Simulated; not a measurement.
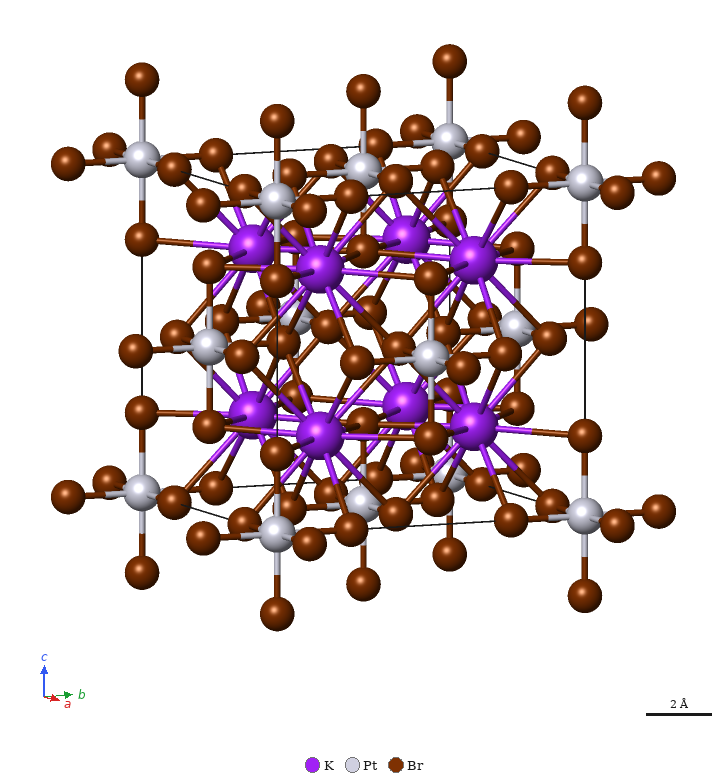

Figure 1. The input geometry (ball-and-stick view of the cell 4 times as large as that of the calculation, set on its symmetry axes, seen slightly off an axis; bonded neighbours outside the cell are drawn too).

Geometry relaxation, with input and output: K$_{2}$PtBr$_{6}$ (part 1 of 2)

System: K$_{2}$PtBr$_{6}$ (Fm-3m, 9 atoms in the cell).
Method: DFT, PBE, plane-wave PAW, default files, scalar-relativistic, frozen cores, no spin polarisation.

The structure derives from an entry of the Crystallography Open Database.

### Input file
```yaml
crystal:
  lattice:
    - [0.0, 5.175, 5.175]
    - [5.175, 0.0, 5.175]
    - [5.175, 5.175, 0.0]
  atoms:
    - { symbol: K, position: [0.25, 0.25, 0.25] }
    - { symbol: K, position: [0.75, 0.75, 0.75] }
    - { symbol: Pt, position: [0.0, 0.0, 0.0] }
    - { symbol: Br, position: [0.76, 0.24, 0.24] }
    - { symbol: Br, position: [0.24, 0.76, 0.24] }
    - { symbol: Br, position: [0.24, 0.76, 0.76] }
    - { symbol: Br, position: [0.76, 0.24, 0.76] }
    - { symbol: Br, position: [0.24, 0.24, 0.76] }
    - { symbol: Br, position: [0.76, 0.76, 0.24] }
kpoints:
  mp_grid: { grid: [5, 5, 5] }
scf:
  occupations: { method: fermi_dirac, width: 0.02 }
hamiltonian:
  xc: pbe
  pseudopotentials: { kind: paw, frozen_core: stored }
output:
  forces: true
  stress: true
  populations: true
  efg: { quadrupole_moments_barn: { K: 0.0603, Br: 0.2579 } }
  write_density: true
  write_potential: true
  elf: true
  volumetric_format: npy
relax:
  f_tol: 0.02
  max_steps: 60
```

Launch command:
```bash
dft run input.yaml --threads 1 --pin off --max-ram 3072MiB --backend cpu --events-out ev --progress --plain --runs-dir out
```

### What the program printed
```
Warning: output.stress: scf.convergence.dr2_threshold = 1e-7 eV (the SCF's general default) is looser than the 9e-10 eV advised for a printed stress (1e-10 eV for each atom of the cell: 9). What an SCF threshold leaves in a stress goes as its square root, and in the free energy as the threshold itself, and one threshold admits the most on a small cell: of the crystals measured, under no hybrid functional and no lock of the moments, on runs that ended without the residual-converged pass, on stresses that held no estimate of that error, the worst erred by over 100 MPa in a component at 1e-7 eV an atom and by under 5 at 1e-10. Every solve of this run answers to scf.convergence.dr2_threshold, and the tensor of one is reported: a single SCF on the reported geometry and on this run's grids (its basis.xc_grid and basis.ecutrho_ratio typed), with scf.convergence.dr2_threshold at 9e-10 eV or tighter, prints it and tightens no other solve. Else set scf.convergence.dr2_threshold to 9e-10 eV or tighter. The threshold is an SCF's pass mark: one that does not reach it within its budget of iterations ends unconverged, or closes short of it on a stop that the run arms, and scf.convergence.dr2_threshold's page says what that costs each kind of run
Pt: output.efg is read without spin–orbit coupling, which moves field gradients at and beside such atoms by some per cent and up to a factor of two; PAW files take it under magnetization.noncollinear and magnetization.spin_orbit
Engine: dft, x86_64-unknown-linux-gnu
Pseudopotentials: kind: paw
Pseudopotential: K, paw, valence charge 9, recommended cutoff 420 eV (normal), K.paw
Pseudopotential: Pt, paw, valence charge 18, recommended cutoff 420 eV (normal), Pt.paw
Pseudopotential: Br, paw, valence charge 7, recommended cutoff 420 eV (normal), Br.paw
Functional definition: PBE
  parameter kappa = 0.804
  parameter beta = 0.06672455060314922
  exchange = pbe_x(kappa = kappa, mu = beta*pi^2/3)
  correlation = pbe_c(beta = beta)
Crystal: 9 atoms, lattice volume = 277.179 Å³
Basis set: ecut = 420 eV, 5521 PW (Γ), exchange–correlation on 100×100×100 points (8 copies of the dense FFT grid, shifted against one another)
Bands: 48, of which v1, the nominal top of the filled ones, is band 39 counted from 1 (38 counted from 0)
Symmetry: 48 space group operations
Space group: Fm-3m (ITA 225), of the structure as read, at distance tolerance 6.5e-5 Å
k-points: 10 of 125
Non-local potential: K, projectors of the file, l = 0: 3, l = 1: 2, l = 2: 2
Non-local potential: Pt, projectors of the file, l = 0: 3, l = 1: 2, l = 2: 2, l = 3: 1
Non-local potential: Br, projectors of the file, l = 0: 2, l = 1: 2, l = 2: 2
PAW form: soft (Blöchl's): semilocal exchange-correlation on the pseudo side does not see the compensation charge
PAW one-centre angular grid: K, 110 points (default); XC on 64 Gauss nodes
PAW one-centre angular grid: Pt, 590 points (default); XC on 64 Gauss nodes
PAW one-centre angular grid: Br, 110 points (default); XC on 64 Gauss nodes
Initial density: superposition of atomic densities (neutral atoms: chi_scale 0, normalization atom), corrected by the library's trained network
Initial wavefunctions: pseudopotential atomic-orbital guess
Functional: x = pbe(κ = 0.804, μ = 0.2195149727645171), c = pbe(β = 0.06672455060314922)
SCF iter   1: F=—  HF=-32306.630417 eV  |F-HF|=—  |Δ(HF+E_count)|=         —  Δρ=7.71e-4  dr2=4.99e-4  ethr=1.77e-3  ⟨swp⟩=10.7  Hψ=2402  notcnv=0  defer=1
preconditioner: auto → Resta (q_TF=auto, 2.209 Å⁻¹)  ε∞=3.4  [insulator: Δε(μ)=1.177 eV  Ē_g=11.701 eV  σ=0.020 eV  W_gap=1.00  n_scr=58 (ndim 8)  ℏωp=18.1 eV  f_vac=0.025  D(μ)=0.00/eV (n_scr^D=0)  ε∞_Penn≈3.4]
SCF iter   2: F=—  HF=-32306.639277 eV  |F-HF|=—  |Δ(HF+E_count)|=   8.86e-3  Δρ=5.28e-4  dr2=9.40e-4  ethr=6.40e-7  ⟨swp⟩=3.0  Hψ=1347  notcnv=0  defer=38
SCF iter   3: F=—  HF=-32306.639424 eV  |F-HF|=—  |Δ(HF+E_count)|=   1.46e-4  Δρ=3.05e-4  dr2=1.08e-4  ethr=6.40e-7  ⟨swp⟩=2.0  Hψ=627  notcnv=0  defer=38
SCF iter   4: F=—  HF=-32306.639541 eV  |F-HF|=—  |Δ(HF+E_count)|=   1.17e-4  Δρ=1.63e-4  dr2=3.95e-5  ethr=1.38e-7  ⟨swp⟩=2.0  Hψ=730  notcnv=0  defer=38
iter 5 did not close the SCF: its close was put off for the readings that it lacked (scf_convergence_deferred on its scf_iter line)
SCF iter   5: F=-32306.639600 eV  HF=-32306.639603 eV  |F-HF|=2.65e-6  |Δ(HF+E_count)|=   6.24e-5  Δρ=2.43e-5  dr2=3.84e-6  ethr=5.06e-8  ⟨swp⟩=2.0  Hψ=767  notcnv=0  defer=38
SCF iter   6: F=-32306.639603 eV  HF=-32306.639603 eV  |F-HF|=3.87e-7  |Δ(HF+E_count)|=   9.67e-8  Δρ=1.00e-5  dr2=6.20e-7  ethr=4.92e-9  ⟨swp⟩=8.5  Hψ=3391  notcnv=0
SCF 1 converged in 6 iterations: F = -32306.639603 eV  dr2 = 6.20e-7
  greatest PAW one-centre occupation: 1.000 electrons in one spin orbital (limit 2), on the Pt atom at site 2 (counted from 0), in its partial waves of l = 0
relax step   1: F+E_penalty+E_count = -32306.63960256 eV  Δ(F+E_penalty+E_count) = +0.000e0 eV  max|allowed force component| = 1.225e-1 eV/Å  Δτ_max = 0.0000 Å  (6 SCF iters, dr2 threshold 1.00e-5 eV, accepted)
Initial density: handed on by an earlier stage of this run
Initial wavefunctions: those handed on with the density
iter 1 solved again at ethr=3.99e-6 eV; its pass at ethr=3.10e-3 eV (dr2=3.11e-3 eV) is discarded
SCF iter   1: F=—  HF=-32306.641936 eV  |F-HF|=—  |Δ(HF+E_count)|=         —  Δρ=1.09e-3  dr2=3.59e-3  ethr=3.99e-6  ⟨swp⟩=3.2  Hψ=1647  notcnv=0  defer=44
preconditioner: auto → Resta (q_TF=auto, 2.209 Å⁻¹)  ε∞=3.4  [insulator: Δε(μ)=1.090 eV  Ē_g=11.653 eV  σ=0.020 eV  W_gap=1.00  n_scr=58 (ndim 8)  ℏωp=18.1 eV  f_vac=0.025  D(μ)=0.00/eV (n_scr^D=0)  ε∞_Penn≈3.4]
SCF iter   2: F=—  HF=-32306.641390 eV  |F-HF|=—  |Δ(HF+E_count)|=   5.46e-4  Δρ=6.81e-4  dr2=9.92e-4  ethr=3.99e-6  ⟨swp⟩=2.0  Hψ=660  notcnv=0  defer=44
SCF iter   3: F=—  HF=-32306.641241 eV  |F-HF|=—  |Δ(HF+E_count)|=   1.48e-4  Δρ=3.35e-4  dr2=1.94e-4  ethr=1.27e-6  ⟨swp⟩=2.0  Hψ=653  notcnv=0  defer=44
SCF iter   4: F=—  HF=-32306.641026 eV  |F-HF|=—  |Δ(HF+E_count)|=   2.16e-4  Δρ=1.04e-4  dr2=2.23e-5  ethr=2.49e-7  ⟨swp⟩=1.8  Hψ=475  notcnv=0  defer=44
SCF iter   5: F=—  HF=-32306.641025 eV  |F-HF|=—  |Δ(HF+E_count)|=   7.72e-7  Δρ=1.68e-5  dr2=1.13e-6  ethr=2.85e-8  ⟨swp⟩=2.7  Hψ=731  notcnv=0  defer=44
SCF iter   6: F=-32306.641025 eV  HF=-32306.641025 eV  |F-HF|=3.02e-8  |Δ(HF+E_count)|=   5.86e-7  Δρ=3.02e-6  dr2=5.99e-8  ethr=1.20e-9  ⟨swp⟩=10.0  Hψ=3540  notcnv=0
SCF 2 converged in 6 iterations: F = -32306.641025 eV  dr2 = 5.99e-8
relax step   2: F+E_penalty+E_count = -32306.64102539 eV  Δ(F+E_penalty+E_count) = -1.423e-3 eV  max|allowed force component| = 9.258e-2 eV/Å  Δτ_max = 0.0172 Å  (6 SCF iters, dr2 threshold 9.39e-7 eV, accepted)
SCF iter   1: F=—  HF=-32306.643468 eV  |F-HF|=—  |Δ(HF+E_count)|=         —  Δρ=4.69e-4  dr2=6.76e-4  ethr=8.53e-6  ⟨swp⟩=3.7  Hψ=1278  notcnv=0  defer=44
preconditioner: auto → Resta (q_TF=auto, 2.209 Å⁻¹)  ε∞=3.4  [insulator: Δε(μ)=1.147 eV  Ē_g=11.674 eV  σ=0.020 eV  W_gap=1.00  n_scr=58 (ndim 8)  ℏωp=18.1 eV  f_vac=0.025  D(μ)=0.00/eV (n_scr^D=0)  ε∞_Penn≈3.4]
SCF iter   2: F=—  HF=-32306.643361 eV  |F-HF|=—  |Δ(HF+E_count)|=   1.07e-4  Δρ=2.93e-4  dr2=1.80e-4  ethr=8.66e-7  ⟨swp⟩=2.0  Hψ=684  notcnv=0  defer=44
SCF iter   3: F=—  HF=-32306.643141 eV  |F-HF|=—  |Δ(HF+E_count)|=   2.20e-4  Δρ=1.43e-4  dr2=3.41e-5  ethr=2.30e-7  ⟨swp⟩=2.1  Hψ=632  notcnv=0  defer=44
SCF iter   4: F=—  HF=-32306.643136 eV  |F-HF|=—  |Δ(HF+E_count)|=   5.35e-6  Δρ=4.11e-5  dr2=3.59e-6  ethr=4.37e-8  ⟨swp⟩=1.8  Hψ=446  notcnv=0  defer=44
SCF iter   5: F=-32306.643136 eV  HF=-32306.643136 eV  |F-HF|=7.46e-8  |Δ(HF+E_count)|=   5.64e-8  Δρ=6.07e-6  dr2=1.62e-7  ethr=6.87e-10  ⟨swp⟩=8.4  Hψ=3621  notcnv=0
SCF 3 converged in 5 iterations: F = -32306.643136 eV  dr2 = 1.62e-7
relax step   3: F+E_penalty+E_count = -32306.64313600 eV  Δ(F+E_penalty+E_count) = -2.111e-3 eV  max|allowed force component| = 1.881e-3 eV/Å  Δτ_max = 0.0074 Å  (5 SCF iters, dr2 threshold 5.36e-7 eV, accepted)
iter 1 solved again at ethr=2.08e-10 eV; its pass at ethr=3.10e-3 eV (dr2=1.62e-7 eV) is discarded
SCF iter   1: F=—  HF=-32306.643136 eV  |F-HF|=—  |Δ(HF+E_count)|=         —  Δρ=6.07e-6  dr2=1.62e-7  ethr=2.08e-10  ⟨swp⟩=1.0  Hψ=1200  notcnv=0  defer=44
preconditioner: auto → Resta (q_TF=auto, 2.209 Å⁻¹)  ε∞=3.4  [insulator: Δε(μ)=1.140 eV  Ē_g=11.674 eV  σ=0.020 eV  W_gap=1.00  n_scr=58 (ndim 8)  ℏωp=18.1 eV  f_vac=0.025  D(μ)=0.00/eV (n_scr^D=0)  ε∞_Penn≈3.4]
SCF iter   2: F=-32306.643136 eV  HF=-32306.643136 eV  |F-HF|=5.19e-8  |Δ(HF+E_count)|=   4.51e-7  Δρ=3.81e-6  dr2=7.33e-8  ethr=1.28e-10  ⟨swp⟩=7.0  Hψ=3043  notcnv=0
SCF 4 converged in 2 iterations: F = -32306.643136 eV  dr2 = 7.33e-8
relax step   4: F+E_penalty+E_count = -32306.64313602 eV  Δ(F+E_penalty+E_count) = -2.205e-8 eV  max|allowed force component| = 1.841e-3 eV/Å  Δτ_max = 0.0000 Å  (2 SCF iters, accepted)
```

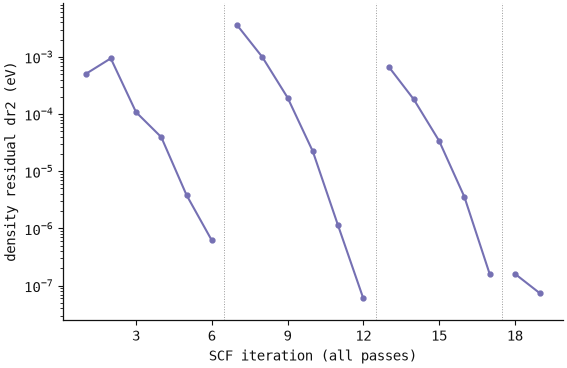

Figure 2. Convergence of the self-consistent field: density residual dr2 against the SCF iteration. The dotted lines part the SCF passes of the relaxation: geometry steps, rejected trials and re-solves on a re-selected basis. The passes take 6, 6, 5 and 2 iterations.

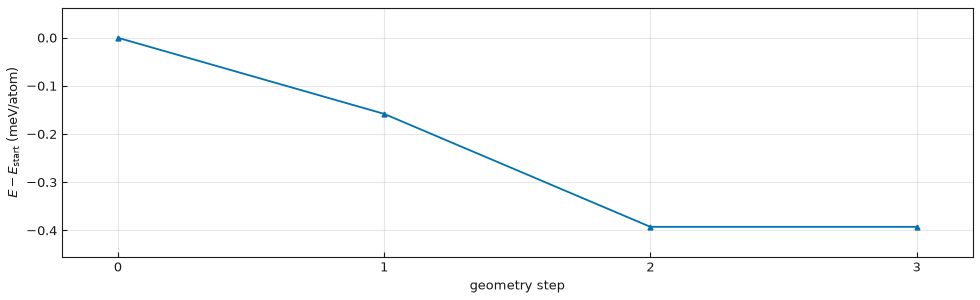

Figure 3. Progress of the relaxation, step by step (the first geometry is step 0 here and step 1 in the log). The largest moves, 0.010 Å, are those of Br4, Br5, Br6, Br7, Br8 and Br9. K and Pt stay in place. The cell doesn't change. Among the contacts that change: Pt3–Br4 2.484 → 2.494 Å. The space group stays Fm-3m (No. 225). After 3 geometry steps the energy has fallen by 0.4 meV per atom. The largest force component goes from 0.12 to 0.0018 eV/Å. (Atoms are counted from 1 in the order of the input.)

```
NSCF: frozen V_eff on 10 k-points
the band table was solved once a step of the walk had ended and its energy, with any forces and stress, was formed, with the checks that follow a solve (2538 applications of the Hamiltonian). They found nothing against the state; the energy, forces and stress were not computed again (output.eigenvalues in the input reference)
SCF converged after 2 iterations
Free energy (F): -32306.643136 eV
Harris-Foulkes:  -32306.643136 eV  (|F-HF|=5.19e-8)
Internal energy: -32306.643136 eV  (E = F + TS)
E sigma→0 (E₀):  -32306.643136 eV
Fermi energy:    3.868532 eV
--- Per-component energies (eV) ---
  E_band       = -764.065462
  E_kinetic    = 1942.501334
  E_local      = -6365.530448  (includes V_loc(G=0)·N_el)
  E_nonlocal   = 645.743421
  E_hartree    = 2339.861288
  E_xc         = -2116.978094
  E_vxc        = -1251.357038  (∫ρ·V_xc dr)
  E_paw        = -24497.343380  (= ΣΔE_a)
  E_vpaw       = -415.142604  (= ΣTr[D̂ρ^β])
  E_aug_tail   = 0.000203  (compensation charges beyond the density's cutoff)
  E_ewald      = -4254.897459
  E_smearing   = -0.000000  (= −TS)
  E_closure    = -0.000000  (closes the sum)
  Σ components = -32306.643136   (vs F -32306.643136, Δ=0.00e0)
--- Forces (eV/Å), atoms counted from 1 ---
  atom   1  K      0.00000000     0.00000000     0.00000000
  atom   2  K      0.00000000     0.00000000    -0.00000000
  atom   3  Pt    -0.00000000     0.00000000     0.00000000
  atom   4  Br    -0.00184095    -0.00000000     0.00000000
  atom   5  Br     0.00000000    -0.00184095     0.00000000
  atom   6  Br     0.00184095     0.00000000    -0.00000000
  atom   7  Br    -0.00000000     0.00184095    -0.00000000
  atom   8  Br     0.00000000     0.00000000    -0.00184095
  atom   9  Br     0.00000000    -0.00000000     0.00184095
  max |Σ_I F_I| component: 2.08e-17 eV/Å
--- Stress (GPa, compression-positive) ---
        0.904068      -0.000000      -0.000000
       -0.000000       0.904068       0.000000
       -0.000000      -0.000000       0.904068
  P = ⅓ Tr σ = 0.9041 GPa (9.041 kbar)
--- PAW observables at the nuclei: V_zz in 10²¹ V/m², potentials from the cell's mean, atoms counted from 1 ---
  atom   1  K  V_zz =    -0.000000   η = 0.0000   by run symmetry: forbidden   C_q = -0.0000 MHz
            electrostatic potential = -2064.711280 V   contact ρ = none
  atom   2  K  V_zz =    -0.000000   η = 0.0000   by run symmetry: forbidden   C_q = -0.0000 MHz
            electrostatic potential = -2064.711280 V   contact ρ = none
  atom   3  Pt V_zz =    +0.000000   η = 0.0000   by run symmetry: forbidden
            electrostatic potential = -16105.327443 V   contact ρ = none
  atom   4  Br V_zz =   +54.014773   η = 0.0000   by run symmetry: allowed   C_q = +336.8358 MHz
            electrostatic potential = -4906.101688 V   contact ρ = none
  atom   5  Br V_zz =   +54.014773   η = 0.0000   by run symmetry: allowed   C_q = +336.8358 MHz
            electrostatic potential = -4906.101688 V   contact ρ = none
  atom   6  Br V_zz =   +54.014773   η = 0.0000   by run symmetry: allowed   C_q = +336.8358 MHz
            electrostatic potential = -4906.101688 V   contact ρ = none
  atom   7  Br V_zz =   +54.014773   η = 0.0000   by run symmetry: allowed   C_q = +336.8358 MHz
            electrostatic potential = -4906.101688 V   contact ρ = none
  atom   8  Br V_zz =   +54.014773   η = 0.0000   by run symmetry: allowed   C_q = +336.8358 MHz
            electrostatic potential = -4906.101688 V   contact ρ = none
  atom   9  Br V_zz =   +54.014773   η = 0.0000   by run symmetry: allowed   C_q = +336.8358 MHz
            electrostatic potential = -4906.101688 V   contact ρ = none
--- Band table (eV; the first three rows and the last of 10) ---
```

The run behind this (9 atoms in its input) took 20 s of wall time on one thread of Intel Xeon Platinum 8488C (Sapphire Rapids), with a peak memory of 0.59 GiB. The host was shared, and the program was a development build.
